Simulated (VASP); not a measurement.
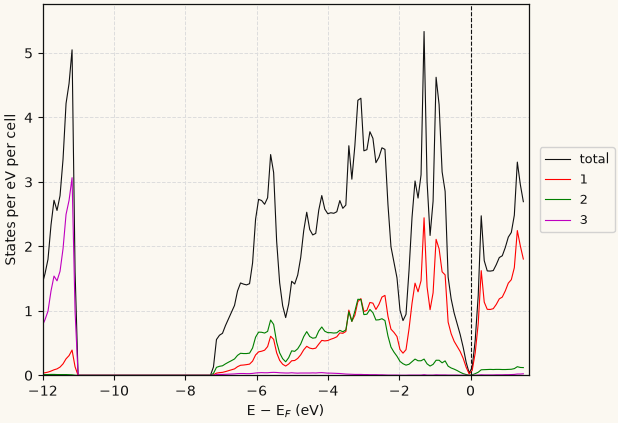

Density of states. Energies are counted from the Fermi level. The partial curves are projected inside the PAW spheres; the rest of the total lies in parts that aren't drawn and between the spheres.

Structure: TaAs, space group I4_1md (No. 109), 4 atoms in the primitive cell; a = 3.444 Å, c = 11.736 Å (tetragonal axes).

Level of theory: LDA, VASP PAW LDA potentials, release 64 (Ta_pv, As), no spin polarisation, no spin-orbit coupling, 11×11×11 k mesh in the self-consistent step, 520 eV cutoff, Gaussian smearing of 0.02 eV; code VASP 6.6.1.

> Assign each number in the legend. The candidates: As p, As s, Ta d.

1 is Ta d; 2 is As p; 3 is As s.

> Metal or insulator, and how many states lie at the Fermi level?

It is a metal. The density of states is about 0.15 per eV and cell at the Fermi level (mean within 0.1 eV) and changes fast nearby: within 0.3 eV it runs from 0.036 to 2.5 per eV and cell.

The density of states was taken on a 17×17×17 mesh with the tetrahedron method. Spin-orbit coupling is left out, which matters for Ta and As. The cell is a database's computed one.

The VASP run behind this (4 atoms in its input) took 9.7 min on one MPI rank of Intel Xeon 6975P-C (Granite Rapids). Launch command: `mpirun -np 1 vasp_std > vasp.out`. The host was shared, so the time is rough.
